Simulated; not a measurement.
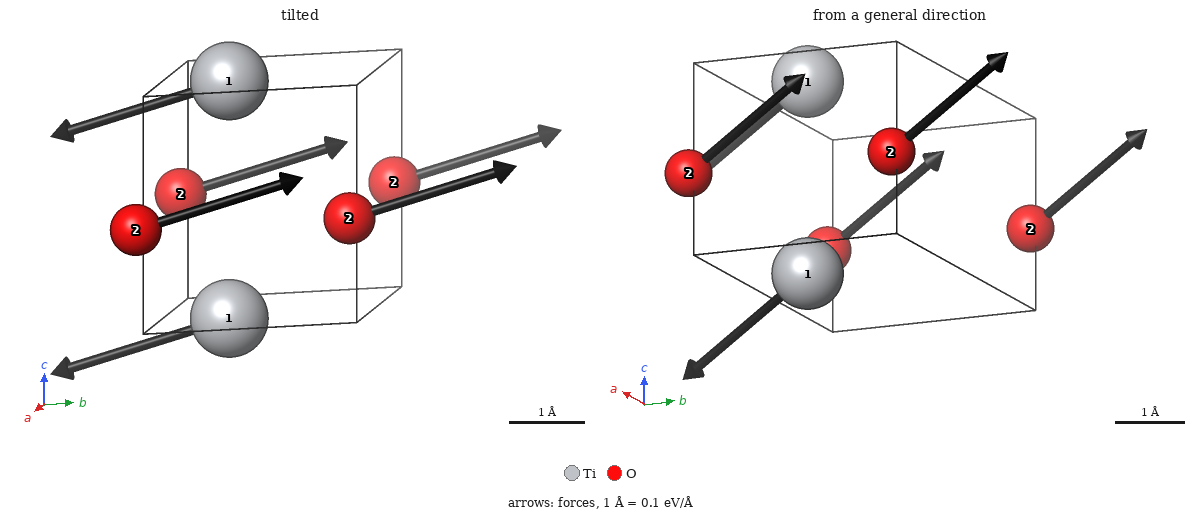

The crystal in a spheres-only representation, seen slightly off an axis and from a general direction. The parallelepiped is the simulation cell. The arrows are the computed forces on the atoms.

System: TiO. Computational set-up: DFT PBEsol, scalar-relativistic, plane waves, PAW, E_cut = 420 eV, an 18×18×14 sampling of the Brillouin zone, Gaussian smearing of 0.15 eV, no spin polarisation.

Judging by the arrows, is the geometry relaxed?

Answer. No. The atoms still feel forces of up to about 0.21 eV/Å, far above a usual threshold of 0.01 to 0.03 eV/Å.

Which atom feels the largest force?

Answer. Ti1 and O2, about 0.21 eV/Å.

Its origin is a structure as deposited in the Crystallography Open Database. The cell was then strained or its atoms displaced on purpose. It was run through an electronic-structure code as a DFT input.

Run time: the PBEsol single point behind this (2 atoms in its input) took 66 s on one thread of Intel Xeon at 2.5 GHz (Skylake/Cascade Lake), with a peak memory of 0.78 GiB. The host was shared, and the program was a development build.
